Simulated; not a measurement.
## Geometry relaxation of Ni$_{2}$Si (part 2 of 2)

Ni$_{2}$Si (Pnma, 12 atoms in the cell); DFT PBEsol, scalar-relativistic, plane waves, PAW, no spin polarisation; cutoff 420 eV, 8×10×6 k-mesh, Gaussian smearing of 0.1 eV. The structure derives from an entry of the Crystallography Open Database. It belongs to a series of runs on one base structure; here: volume × 0.94, shape and atoms relaxed.

Geometry of the input (Å; fractional positions):
```
4.7926  0.0000  0.0000
0.0000  3.6330  0.0000
0.0000  0.0000  6.8779
Si 0.2951  0.7500  0.6124
Si 0.7049  0.2500  0.3876
Si 0.2049  0.2500  0.1124
Si 0.7951  0.7500  0.8876
Ni 0.9567  0.7500  0.2096
Ni 0.0433  0.2500  0.7904
Ni 0.5433  0.2500  0.7096
Ni 0.4567  0.7500  0.2904
Ni 0.8277  0.7500  0.5606
Ni 0.1723  0.2500  0.4394
Ni 0.6723  0.2500  0.0606
Ni 0.3277  0.7500  0.9394
```

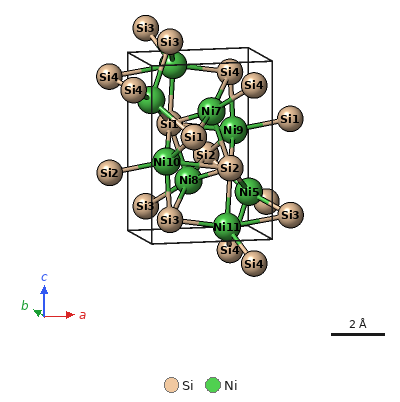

*The geometry at step 3 of the log (ball-and-stick view of the cell of the calculation, seen slightly off an axis; bonded neighbours outside the cell are drawn too; atoms are numbered from 1 in the order of the input).*

```
basis re-selected at this cell: Δ(F+E_penalty+E_count) = -4.001e-6 eV, ΔP = -0.000 GPa vs the last step (what re-selecting the basis moved, of the pressure what is left beyond the Pulay correction that the steps carried, after the strain that the cell walked since its last selection, with what the two solves' SCF thresholds leave and, on support functions, any second-order correction that the steps lacked; it is no measure of the basis error at this ecutwfc). The dense FFT grid was sized anew with the basis: this SCF ran on 32×25×48 points, the steps before it on 36×25×48, so part of this shift can come from that change (see relax.cell in the input reference). This SCF's stress stands 3.56e-2 GPa from its target on what of the cell is left free (relax.cell.stress_tol is 1.00e-1 GPa) and its largest allowed force component is 6.02e-3 eV/Å (relax.f_tol is 1.00e-2 eV/Å): within both
SCF converged after 8 iterations
Free energy (F): -48932.922215 eV
Harris-Foulkes:  -48932.922215 eV  (|F-HF|=0.00e0)
Internal energy: -48932.891532 eV  (E = F + TS)
E sigma→0 (E₀):  -48932.906874 eV
Entropy (-TS):   -0.030683 eV (-2.557 meV/atom)
Fermi energy:    19.099221 eV
--- Per-component energies (eV) ---
  E_band       = -2032.199550
  E_kinetic    = 2485.568995
  E_local      = -30687.666105  (includes V_loc(G=0)·N_el)
  E_nonlocal   = 5200.708640
  E_hartree    = 13141.519458
  E_xc         = -919.613985
  E_vxc        = -1095.136503  (∫ρ·V_xc dr)
  E_paw        = -14766.716103  (= ΣΔE_a)
  E_vpaw       = -4218.717533  (= ΣTr[D̂ρ^β])
  E_aug_tail   = 0.004085  (compensation charges beyond the density's cutoff)
  E_ewald      = -23388.401072
  E_core_change = 1.704553  (= ΣΔE_core)
  E_smearing   = -0.030683  (= −TS)
  E_closure    = 0.000000  (closes the sum)
  Σ components = -48932.922215   (vs F -48932.922215, Δ=0.00e0)
--- Forces (eV/Å), atoms counted from 1 ---
  atom   1  Si     0.00001331    -0.00000000    -0.00155091
  atom   2  Si    -0.00001331     0.00000000     0.00155091
  atom   3  Si    -0.00001331     0.00000000    -0.00155091
  atom   4  Si     0.00001331    -0.00000000     0.00155091
  atom   5  Ni    -0.00283971    -0.00000000    -0.00001563
  atom   6  Ni     0.00283971     0.00000000     0.00001563
  atom   7  Ni     0.00283971     0.00000000    -0.00001563
  atom   8  Ni    -0.00283971     0.00000000     0.00001563
  atom   9  Ni    -0.00012116    -0.00000000    -0.00602024
  atom  10  Ni     0.00012116     0.00000000     0.00602024
  atom  11  Ni     0.00012116     0.00000000    -0.00602024
  atom  12  Ni    -0.00012116    -0.00000000     0.00602024
  max |Σ_I F_I| component: 5.20e-18 eV/Å
--- Stress (GPa, compression-positive) ---
       15.549419       0.000000      -0.000000
        0.000000      15.489360      -0.000000
       -0.000000      -0.000000      15.502778
  P = ⅓ Tr σ = 15.5139 GPa (155.139 kbar)
--- Band table (eV; the first three rows and the last of 120) ---
  k-point 0: bands = ["-84.3938", "-84.3926", "-84.3861", "-84.3861", "-84.2446", "-84.2435", "-84.2301", "-84.2300", "-45.0268", "-45.0227", "-45.0210", "-45.0138", "-44.9895", "-44.9660", "-44.9544", "-44.9340", "-44.9333", "-44.9326", "-44.8987", "-44.8929", "-44.8761", "-44.8734", "-44.8671", "-44.8668", "-44.8481", "-44.8347", "-44.7785", "-44.7758", "-44.7459", "-44.7311", "-44.6689", "-44.6678", "5.5869", "8.2809", "8.4589", "10.6235", "11.9371", "12.3591", "13.0798", "13.3726", "13.7033", "14.0340", "14.0836", "14.1630", "14.4918", "14.5200", "14.6797", "14.7260", "15.0286", "15.1440", "15.2701", "15.4691", "15.5793", "15.5837", "15.9153", "16.1547", "16.2045", "16.3338", "16.5403", "16.5453", "16.6195", "16.6228", "16.7763", "16.9448", "16.9815", "16.9900", "16.9932", "17.1955", "17.2492", "17.2824", "17.3860", "17.5690", "17.6046", "17.7455", "17.8515", "17.8842", "18.0530", "18.0791", "18.4537", "19.0409", "19.9309", "20.1444", "20.7556", "21.6181", "21.6672", "22.1267", "22.7573", "22.7779", "23.6993", "24.1776", "24.5984", "24.8844", "25.5173", "25.6212", "26.1548", "27.1289"]
  k-point 1: bands = ["-84.3938", "-84.3927", "-84.3861", "-84.3861", "-84.2445", "-84.2436", "-84.2301", "-84.2300", "-45.0267", "-45.0239", "-45.0195", "-45.0139", "-44.9885", "-44.9695", "-44.9510", "-44.9341", "-44.9341", "-44.9329", "-44.8982", "-44.8932", "-44.8760", "-44.8737", "-44.8669", "-44.8668", "-44.8472", "-44.8355", "-44.7785", "-44.7760", "-44.7447", "-44.7320", "-44.6689", "-44.6679", "5.6728", "7.5934", "9.1656", "10.6207", "11.9549", "12.4452", "12.8483", "13.3879", "13.7399", "13.8888", "14.0958", "14.3415", "14.4043", "14.5306", "14.6452", "14.7524", "15.0315", "15.1227", "15.2103", "15.3598", "15.5853", "15.7935", "15.8621", "16.0872", "16.1135", "16.3582", "16.5202", "16.5345", "16.6073", "16.6959", "16.9373", "16.9400", "16.9552", "16.9820", "17.1230", "17.1889", "17.2552", "17.3069", "17.3886", "17.5657", "17.6230", "17.7233", "17.8231", "17.9378", "18.0418", "18.2572", "18.3666", "18.9972", "19.7070", "20.0659", "20.4367", "20.9080", "22.5617", "22.7171", "22.7649", "22.8220", "23.5603", "24.1796", "24.3888", "25.1412", "25.4797", "25.7738", "26.1772", "26.8216"]
  k-point 2: bands = ["-84.3935", "-84.3929", "-84.3861", "-84.3861", "-84.2443", "-84.2438", "-84.2300", "-84.2300", "-45.0266", "-45.0253", "-45.0174", "-45.0145", "-44.9857", "-44.9755", "-44.9454", "-44.9365", "-44.9342", "-44.9335", "-44.8971", "-44.8942", "-44.8757", "-44.8744", "-44.8668", "-44.8667", "-44.8446", "-44.8379", "-44.7781", "-44.7767", "-44.7418", "-44.7345", "-44.6687", "-44.6681", "5.9281", "6.9083", "9.8688", "10.5721", "12.0137", "12.4684", "12.6904", "13.2725", "13.7713", "13.8459", "14.0545", "14.2074", "14.4704", "14.5591", "14.6426", "14.8450", "15.0419", "15.0523", "15.0633", "15.2433", "15.6111", "15.7592", "15.9546", "15.9898", "16.2302", "16.3058", "16.4780", "16.5731", "16.7284", "16.8015", "16.9134", "16.9442", "16.9504", "17.0596", "17.1778", "17.2052", "17.2729", "17.4159", "17.4226", "17.5866", "17.6370", "17.7165", "17.8393", "18.0032", "18.1167", "18.1508", "18.6623", "18.8886", "18.9361", "20.0467", "20.3471", "20.4862", "22.5636", "22.5642", "23.3706", "23.4784", "23.5774", "24.1614", "24.4627", "25.5063", "25.7764", "26.1055", "26.1941", "26.2550"]
  k-point 119: bands = ["-84.3893", "-84.3893", "-84.3893", "-84.3893", "-84.2373", "-84.2373", "-84.2373", "-84.2373", "-45.0221", "-45.0221", "-45.0221", "-45.0221", "-44.9671", "-44.9671", "-44.9671", "-44.9671", "-44.9209", "-44.9209", "-44.9209", "-44.9209", "-44.8603", "-44.8603", "-44.8603", "-44.8603", "-44.8018", "-44.8018", "-44.8018", "-44.8018", "-44.7098", "-44.7098", "-44.7098", "-44.7098", "9.3858", "9.3858", "9.3858", "9.3858", "11.3361", "11.3361", "11.3361", "11.3361", "14.1546", "14.1546", "14.1546", "14.1546", "14.6464", "14.6464", "14.6464", "14.6464", "15.2655", "15.2655", "15.2655", "15.2655", "15.7138", "15.7138", "15.7138", "15.7138", "16.1701", "16.1701", "16.1701", "16.1701", "16.6295", "16.6295", "16.6295", "16.6295", "16.8665", "16.8665", "16.8665", "16.8665", "17.0929", "17.0929", "17.0929", "17.0929", "17.4720", "17.4720", "17.4720", "17.4720", "18.3513", "18.3513", "18.3513", "18.3513", "19.6111", "19.6111", "19.6111", "19.6111", "21.9654", "21.9654", "21.9654", "21.9654", "25.1835", "25.1835", "25.1835", "25.1835", "26.4786", "26.4786", "26.4786", "26.4786"]
--- Relaxed structure (4 steps of the walk, 4 accepted, 1 SCFs on fresh bases) ---
  F+E_penalty+E_count = -48932.92221510 eV   max|allowed force component| = 6.020e-3 eV/Å   (the final SCF, on the basis selected at the relaxed cell)
  cell:  # Å, volume = 119.7520 Å³
    - [4.77561324712268, 1.0112057444624779e-32, -1.1797425979692583e-32]
    - [7.665363841109718e-33, 3.640502935528003, -9.087113390759479e-33]
    - [-1.6930716488485931e-32, -1.7203657106479877e-32, 6.887985035703044]
  atoms:
    - { symbol: Si, position: [0.2981883357660848, 0.75, 0.6115130913275743] }
    - { symbol: Si, position: [0.7018116642339153, 0.25, 0.3884869086724256] }
    - { symbol: Si, position: [0.20181166423391528, 0.25, 0.11151309132757435] }
    - { symbol: Si, position: [0.7981883357660848, 0.75, 0.8884869086724257] }
    - { symbol: Ni, position: [0.9554843441517258, 0.75, 0.21146402373815476] }
    - { symbol: Ni, position: [0.04451565584827441, 0.25, 0.7885359762618451] }
    - { symbol: Ni, position: [0.5445156558482743, 0.25, 0.7114640237381548] }
    - { symbol: Ni, position: [0.4554843441517256, 0.75, 0.2885359762618452] }
    - { symbol: Ni, position: [0.8274674243476562, 0.75, 0.560875004106965] }
    - { symbol: Ni, position: [0.17253257565234378, 0.25, 0.43912499589303494] }
    - { symbol: Ni, position: [0.6725325756523438, 0.25, 0.06087500410696499] }
    - { symbol: Ni, position: [0.3274674243476562, 0.75, 0.9391249958930351] }
```

## Trajectory as extended XYZ (Å, eV, eV/Å), 5 frames, from step=1 to step=5
```
12
Lattice="4.7926 0.0000 0.0000 0.0000 3.6330 0.0000 0.0000 0.0000 6.8779" Properties=species:S:1:pos:R:3:forces:R:3 step=1 energy=-48932.91808 pressure_GPa=15.86
Si    1.4143    2.7247    4.2119    0.0435   0.0000  -0.0023
Si    3.3783    0.9082    2.6660   -0.0435   0.0000   0.0023
Si    0.9820    0.9082    0.7730   -0.0435   0.0000  -0.0023
Si    3.8106    2.7247    6.1049    0.0435   0.0000   0.0023
Ni    4.5851    2.7247    1.4418   -0.0258   0.0000   0.0666
Ni    0.2074    0.9082    5.4361    0.0258   0.0000  -0.0666
Ni    2.6037    0.9082    4.8808    0.0258   0.0000   0.0666
Ni    2.1889    2.7247    1.9971   -0.0258   0.0000  -0.0666
Ni    3.9669    2.7247    3.8558    0.0000   0.0000  -0.0023
Ni    0.8257    0.9082    3.0221    0.0000   0.0000   0.0023
Ni    3.2219    0.9082    0.4169    0.0000   0.0000  -0.0023
Ni    1.5706    2.7247    6.4610    0.0000   0.0000   0.0023
12
Lattice="4.7894 0.0000 0.0000 0.0000 3.6348 0.0000 0.0000 0.0000 6.8788" Properties=species:S:1:pos:R:3:forces:R:3 step=2 energy=-48932.91951 pressure_GPa=15.79
Si    1.4160    2.7261    4.2120    0.0403   0.0000  -0.0060
Si    3.3734    0.9087    2.6669   -0.0403   0.0000   0.0060
Si    0.9787    0.9087    0.7725   -0.0403   0.0000  -0.0060
Si    3.8107    2.7261    6.1063    0.0403   0.0000   0.0060
Ni    4.5802    2.7261    1.4443   -0.0169   0.0000   0.0480
Ni    0.2092    0.9087    5.4345    0.0169   0.0000  -0.0480
Ni    2.6039    0.9087    4.8838    0.0169   0.0000   0.0480
Ni    2.1855    2.7261    1.9951   -0.0169   0.0000  -0.0480
Ni    3.9646    2.7261    3.8563   -0.0068   0.0000  -0.0030
Ni    0.8248    0.9087    3.0225    0.0068   0.0000   0.0030
Ni    3.2195    0.9087    0.4169    0.0068   0.0000  -0.0030
Ni    1.5699    2.7261    6.4619   -0.0068   0.0000   0.0030
12
Lattice="4.7738 0.0000 0.0000 0.0000 3.6392 0.0000 0.0000 0.0000 6.8931" Properties=species:S:1:pos:R:3:forces:R:3 step=3 energy=-48932.92203 pressure_GPa=15.49
Si    1.4262    2.7294    4.2158   -0.0177   0.0000   0.0125
Si    3.3475    0.9098    2.6773    0.0177   0.0000  -0.0125
Si    0.9607    0.9098    0.7693    0.0177   0.0000   0.0125
Si    3.8131    2.7294    6.1238   -0.0177   0.0000  -0.0125
Ni    4.5590    2.7294    1.4571   -0.0004   0.0000   0.0115
Ni    0.2148    0.9098    5.4360    0.0004   0.0000  -0.0115
Ni    2.6017    0.9098    4.9036    0.0004   0.0000   0.0115
Ni    2.1721    2.7294    1.9895   -0.0004   0.0000  -0.0115
Ni    3.9501    2.7294    3.8641    0.0141   0.0000   0.0153
Ni    0.8237    0.9098    3.0290   -0.0141   0.0000  -0.0153
Ni    3.2106    0.9098    0.4175   -0.0141   0.0000   0.0153
Ni    1.5632    2.7294    6.4756    0.0141   0.0000  -0.0153
12
Lattice="4.7756 0.0000 0.0000 0.0000 3.6405 0.0000 0.0000 0.0000 6.8880" Properties=species:S:1:pos:R:3:forces:R:3 step=4 energy=-48932.92221 pressure_GPa=15.51
Si    1.4240    2.7304    4.2121    0.0000   0.0000  -0.0015
Si    3.3516    0.9101    2.6759    0.0000   0.0000   0.0015
Si    0.9638    0.9101    0.7681    0.0000   0.0000  -0.0015
Si    3.8118    2.7304    6.1199    0.0000   0.0000   0.0015
Ni    4.5630    2.7304    1.4566   -0.0029   0.0000   0.0000
Ni    0.2126    0.9101    5.4314    0.0029   0.0000   0.0000
Ni    2.6004    0.9101    4.9006    0.0029   0.0000   0.0000
Ni    2.1752    2.7304    1.9874   -0.0029   0.0000   0.0000
Ni    3.9517    2.7304    3.8633   -0.0001   0.0000  -0.0060
Ni    0.8239    0.9101    3.0247    0.0001   0.0000   0.0060
Ni    3.2118    0.9101    0.4193    0.0001   0.0000  -0.0060
Ni    1.5639    2.7304    6.4687   -0.0001   0.0000   0.0060
12
Lattice="4.7756 0.0000 0.0000 0.0000 3.6405 0.0000 0.0000 0.0000 6.8880" Properties=species:S:1:pos:R:3:forces:R:3 step=5 energy=-48932.92221 pressure_GPa=15.51
Si    1.4240    2.7304    4.2121    0.0000   0.0000  -0.0016
Si    3.3516    0.9101    2.6759    0.0000   0.0000   0.0016
Si    0.9638    0.9101    0.7681    0.0000   0.0000  -0.0016
Si    3.8118    2.7304    6.1199    0.0000   0.0000   0.0016
Ni    4.5630    2.7304    1.4566   -0.0028   0.0000   0.0000
Ni    0.2126    0.9101    5.4314    0.0028   0.0000   0.0000
Ni    2.6004    0.9101    4.9006    0.0028   0.0000   0.0000
Ni    2.1752    2.7304    1.9874   -0.0028   0.0000   0.0000
Ni    3.9517    2.7304    3.8633   -0.0001   0.0000  -0.0060
Ni    0.8239    0.9101    3.0247    0.0001   0.0000   0.0060
Ni    3.2118    0.9101    0.4193    0.0001   0.0000  -0.0060
Ni    1.5639    2.7304    6.4687   -0.0001   0.0000   0.0060
```

## Summary

| quantity | value |
| --- | --- |
| outcome | converged |
| space group (tolerance 0.01 Å) | Pnma (62) |
| electrons treated | 160 |
| free energy | −48932.9222 eV |
| Fermi energy | 19.099 eV |
| gap on the k-point mesh | none (metallic) |
| pressure | 15.51 GPa |
| final volume | 119.75 Å³ |
| largest force (length of the vector) at the end | 0.006 eV/Å |
| final cell | a = 4.776 Å, b = 3.641 Å, c = 6.888 Å, α = 90.00°, β = 90.00°, γ = 90.00° |
| wall time | 3.8 min (CPU time 7.5 min) |
| peak memory | 1.3 GiB |

The run has no spin polarisation, so a magnetic state may lie lower. The cell is under a pressure of 15.5 GPa at this level, so it is not at its volume of zero pressure.

Hardware used: 2 threads of Intel Xeon Platinum 8259CL (Skylake/Cascade Lake). The host was shared, and the program was a development build.
